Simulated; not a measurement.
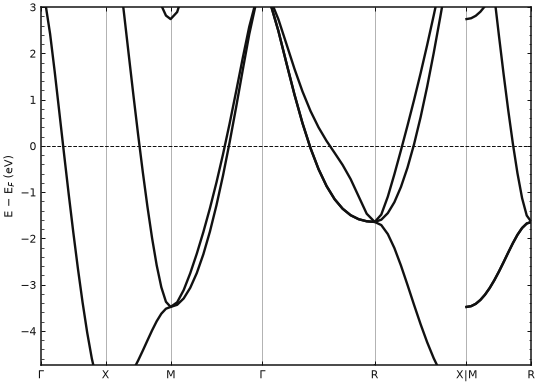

What does this figure show?

Band structure of simple cubic Sb, space group Pm-3m, 1 atom in the cell (cubic a = 3.160 Å). Computed with an electronic-structure code: r2SCAN, built-in PAW, no spin polarisation, no spin-orbit coupling, 8×8×8 k mesh, 500 eV cutoff, Fermi-Dirac smearing of 0.05 eV. Energies are counted from the Fermi level.

A metal: 3 bands cross the Fermi level along this path. Bands cross the Fermi level on every line of the path. At M the nearest levels lie 3.48 eV below and 2.74 eV above the Fermi level.

Spin-orbit coupling is left out, which matters for Sb. The PAW data sets were made with another functional. The cell is at −3 GPa in this functional. This isn't the form of Sb at room conditions, which is rhombohedral.

Timing: the r2SCAN band structure behind this took 1.7 s of wall time on 2 threads of Arm Neoverse V2, with a peak memory of 0.33 GiB. The host was shared with other jobs. The program was a development build.
